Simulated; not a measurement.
**Mending a single-point calculation on CdCl$_{2}$**

System: CdCl$_{2}$ (R-3m, 3 atoms in the cell).
Method of run A: DFT, PBE, plane waves, PAW, no spin polarisation.

The structure derives from an entry of the Crystallography Open Database. Some settings of this run were made unusual or wrong on purpose. The geometry comes from this level: r2scan-rvv10. Text and figures count atoms from 1; the logs count them from 0 in places.

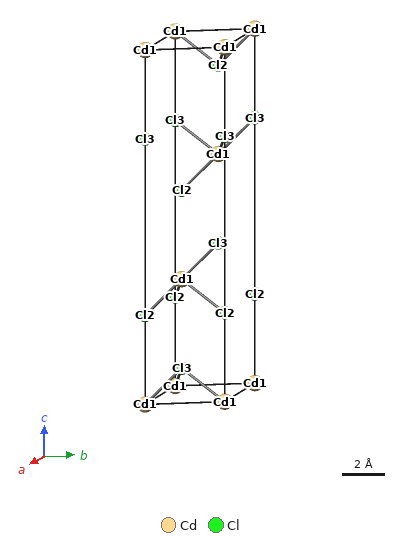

**Figure 1.** The input geometry (ball-and-stick view of the cell 3 times as large as that of the calculation, set on its symmetry axes, seen slightly off an axis; atoms are numbered from 1 in the order of the input). An atom can appear more than once, as a periodic image.

### Input file, run A
```yaml
crystal:
  lattice:
    - [1.9164331399, 1.1064531892, 5.82054406]
    - [-1.9164331399, 1.1064531892, 5.82054406]
    - [0.0, -2.2129063784, 5.82054406]
  atoms:
    - { symbol: Cd, position: [0.0, 0.0, 0.0] }
    - { symbol: Cl, position: [0.2511284407, 0.2511284407, 0.2511284407] }
    - { symbol: Cl, position: [0.7488715593, 0.7488715593, 0.7488715593] }
kpoints:
  mp_grid: { grid: [2, 4, 6] }
hamiltonian:
  xc: pbe
scf:
  occupations: { method: fixed }
  n_extra_bands: 4
output:
  forces: true
  stress: true
  eigenvalues: true
```

Launched with:
```bash
dft run input.yaml --threads 4 --pin off --max-ram 3686MiB --backend cpu --events-out ev --progress --plain --runs-dir out
```

Hardware: 4 threads of Arm Neoverse N1, 112 GiB of memory available, shared host.

### Output, shortened to warnings, some set-up lines, iterations and results (run A)
```
Warning: crystal.symmetry: narrowed to the stabiliser of the k-point mesh — unitary ops 12 → 2; excluded 10 operations that carry a point of the 2×4×6 mesh (shift [0, 0, 0]) off the mesh (the run samples exactly the mesh kpoints.mp_grid names, as under crystal.symmetry.detect: false, and its converged state has the mesh's symmetry, not the crystal's; ε∞, the Born charges and the force constants …
Basis set: ecut = 420 eV, 1453 PW (Γ), FFT grids on a1−a3, a2−a3, a3, exchange–correlation on 54×54×90 points (8 copies of the dense FFT grid, shifted against one another)
Symmetry: 2 space group operations
k-points: 28 of 48
Initial density: superposition of atomic densities (neutral atoms: chi_scale 0, normalization atom), corrected by the library's trained network
[...]
SCF iter   1: F=—  HF=-10416.704540 eV  |F-HF|=—  |Δ(HF+E_count)|=         —  Δρ=4.01e-4  dr2=5.66e-5  ethr=1.77e-3  ⟨swp⟩=5.0  Hψ=2300  notcnv=0  defer=55
SCF iter   2: F=—  HF=-10416.705279 eV  |F-HF|=—  |Δ(HF+E_count)|=   7.39e-4  Δρ=2.51e-4  dr2=2.01e-5  ethr=1.67e-7  ⟨swp⟩=3.0  Hψ=1541  notcnv=0  defer=56
SCF iter   3: F=—  HF=-10416.705298 eV  |F-HF|=—  |Δ(HF+E_count)|=   1.86e-5  Δρ=1.21e-4  dr2=4.36e-6  ethr=5.90e-8  ⟨swp⟩=2.2  Hψ=795  notcnv=0  defer=56
SCF iter   4: F=—  HF=-10416.705310 eV  |F-HF|=—  |Δ(HF+E_count)|=   1.21e-5  Δρ=1.31e-5  dr2=1.36e-7  ethr=1.28e-8  ⟨swp⟩=2.0  Hψ=952  notcnv=0  defer=56
SCF iter   5: F=-10416.705310 eV  HF=-10416.705310 eV  |F-HF|=9.06e-9  |Δ(HF+E_count)|=   1.27e-7  Δρ=6.66e-6  dr2=2.59e-8  ethr=3.99e-10  ⟨swp⟩=2.2  Hψ=922  notcnv=0  …
SCF iter   6: F=-10416.705310 eV  HF=-10416.705310 eV  |F-HF|=3.85e-9  |Δ(HF+E_count)|=   1.55e-8  Δρ=1.78e-6  dr2=2.43e-9  ethr=7.61e-11  ⟨swp⟩=6.1  Hψ=3112  notcnv=0
SCF 1 converged in 6 iterations: F = -10416.705310 eV  dr2 = 2.43e-9
SCF converged after 6 iterations
Free energy (F): -10416.705310 eV
Harris-Foulkes:  -10416.705310 eV  (|F-HF|=3.85e-9)
Internal energy: -10416.705310 eV  (E = F + TS)
E sigma→0 (E₀):  -10416.705310 eV
Fermi energy:    4.017798 eV
--- Per-component energies (eV) ---
  E_band       = -564.233030
  E_kinetic    = 827.171033
  E_local      = -5000.697400  (includes V_loc(G=0)·N_el)
  E_nonlocal   = 92.559406
  E_hartree    = 2259.120527
  E_xc         = -390.305999
  E_vxc        = -464.773469  (∫ρ·V_xc dr)
  E_paw        = -5403.664743  (= ΣΔE_a)
  E_vpaw       = -536.734647  (= ΣTr[D̂ρ^β])
  E_aug_tail   = 0.000194  (compensation charges beyond the density's cutoff)
  E_ewald      = -2800.888328
  E_smearing   = -0.000000  (= −TS)
  E_closure    = 0.000000  (closes the sum)
  Σ components = -10416.705310   (vs F -10416.705310, Δ=0.00e0)
--- Forces (eV/Å), atoms counted from 1 ---
  atom   1  Cd     0.00000000     0.00000000     0.00000000
  atom   2  Cl     0.00019831    -0.00133008    -0.08863487
  atom   3  Cl    -0.00019831     0.00133008     0.08863487
  max |Σ_I F_I| component: 0.00e0 eV/Å
--- Stress (GPa, compression-positive) ---
        2.646507      -0.000872       0.015256
       -0.000872       2.596092       0.018443
        0.015256       0.018443       2.400358
  P = ⅓ Tr σ = 2.5477 GPa (25.477 kbar)
```

### What should be changed in this input?

Some settings of this run were drawn to be unusual or wrong. It converged; results that depend on the unusual settings are not reference values. The program warns: the k-point mesh lowers the symmetry that the run can use. The mesh needn't hold the band edges, so the true gap of this method can differ.

A run of the same system that converges differs from this input as follows (lines with − go, lines with + come):
```diff
-  mp_grid: { grid: [2, 4, 6] }
+  mp_grid: { grid: [6, 6, 6] }
```

### Output, shortened to warnings, some set-up lines, iterations and results (run B)
```
Basis set: ecut = 420 eV, 1453 PW (Γ), FFT grids on a1−a3, a2−a3, a3, exchange–correlation on 54×54×90 points (8 copies of the dense FFT grid, shifted against one another)
Symmetry: 12 space group operations
k-points: 32 of 216
Initial density: superposition of atomic densities (neutral atoms: chi_scale 0, normalization atom), corrected by the library's trained network
[...]
SCF iter   1: F=—  HF=-10416.708598 eV  |F-HF|=—  |Δ(HF+E_count)|=         —  Δρ=3.76e-4  dr2=3.68e-5  ethr=1.77e-3  ⟨swp⟩=5.0  Hψ=2625  notcnv=0  defer=64
SCF iter   2: F=—  HF=-10416.709315 eV  |F-HF|=—  |Δ(HF+E_count)|=   7.17e-4  Δρ=2.52e-4  dr2=2.06e-5  ethr=1.08e-7  ⟨swp⟩=3.0  Hψ=1815  notcnv=0  defer=64
SCF iter   3: F=—  HF=-10416.709334 eV  |F-HF|=—  |Δ(HF+E_count)|=   1.89e-5  Δρ=1.11e-4  dr2=3.42e-6  ethr=6.07e-8  ⟨swp⟩=2.0  Hψ=857  notcnv=0  defer=64
SCF iter   4: F=—  HF=-10416.709344 eV  |F-HF|=—  |Δ(HF+E_count)|=   1.04e-5  Δρ=1.26e-5  dr2=1.19e-7  ethr=1.01e-8  ⟨swp⟩=2.0  Hψ=1088  notcnv=0  defer=64
SCF iter   5: F=-10416.709344 eV  HF=-10416.709344 eV  |F-HF|=1.08e-9  |Δ(HF+E_count)|=   6.86e-8  Δρ=5.42e-6  dr2=1.65e-8  ethr=3.49e-10  ⟨swp⟩=2.0  Hψ=864  notcnv=0  …
SCF iter   6: F=-10416.709344 eV  HF=-10416.709344 eV  |F-HF|=1.11e-10  |Δ(HF+E_count)|=   6.13e-9  Δρ=1.90e-6  dr2=3.05e-9  ethr=4.84e-11  ⟨swp⟩=6.2  Hψ=3456  notcnv=0
SCF 1 converged in 6 iterations: F = -10416.709344 eV  dr2 = 3.05e-9
SCF converged after 6 iterations
Free energy (F): -10416.709344 eV
Harris-Foulkes:  -10416.709344 eV  (|F-HF|=1.11e-10)
Internal energy: -10416.709344 eV  (E = F + TS)
E sigma→0 (E₀):  -10416.709344 eV
Fermi energy:    4.015632 eV
--- Per-component energies (eV) ---
  E_band       = -564.260794
  E_kinetic    = 827.142802
  E_local      = -5000.653891  (includes V_loc(G=0)·N_el)
  E_nonlocal   = 92.556460
  E_hartree    = 2259.092554
  E_xc         = -390.301419
  E_vxc        = -464.767379  (∫ρ·V_xc dr)
  E_paw        = -5403.657716  (= ΣΔE_a)
  E_vpaw       = -536.725853  (= ΣTr[D̂ρ^β])
  E_aug_tail   = 0.000194  (compensation charges beyond the density's cutoff)
  E_ewald      = -2800.888328
  E_smearing   = -0.000000  (= −TS)
  E_closure    = 0.000000  (closes the sum)
  Σ components = -10416.709344   (vs F -10416.709344, Δ=0.00e0)
--- Forces (eV/Å), atoms counted from 1 ---
  atom   1  Cd    -0.00000000    -0.00000000    -0.00000000
  atom   2  Cl     0.00000000    -0.00000000    -0.09236465
  atom   3  Cl    -0.00000000     0.00000000     0.09236465
  max |Σ_I F_I| component: 9.25e-18 eV/Å
--- Stress (GPa, compression-positive) ---
        2.601075       0.000000       0.000000
        0.000000       2.601075      -0.000000
        0.000000      -0.000000       2.369867
  P = ⅓ Tr σ = 2.5240 GPa (25.240 kbar)
```

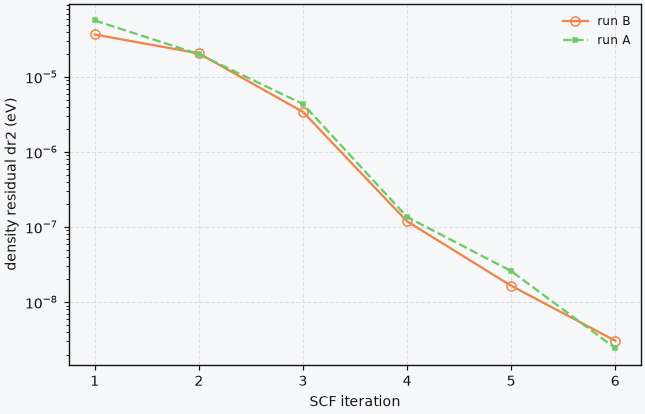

**Figure 2.** Convergence of the two runs: density residual dr2 against the SCF iteration. Run B takes 6 iterations in all, and run A takes 6.

### The two runs side by side

```tsv
quantity	run A	run B
outcome	converged	converged
free energy per atom (eV)	−3472.2351	−3472.2364
gap on the mesh (eV)	3.52	3.52
pressure (GPa)	2.55	2.52
largest force (eV/Å)	0.089	0.092
SCF iterations	6	6
irreducible k-points	28	32
plane waves at Γ	1453	1453
wall time (shared host)	1.2 s	1.3 s
```

The free energy of run B is 1.3 meV per atom lower, which measures how much it depends on this numerical setting. The number of SCF iterations is the same. The irreducible k-points go from 28 to 32.
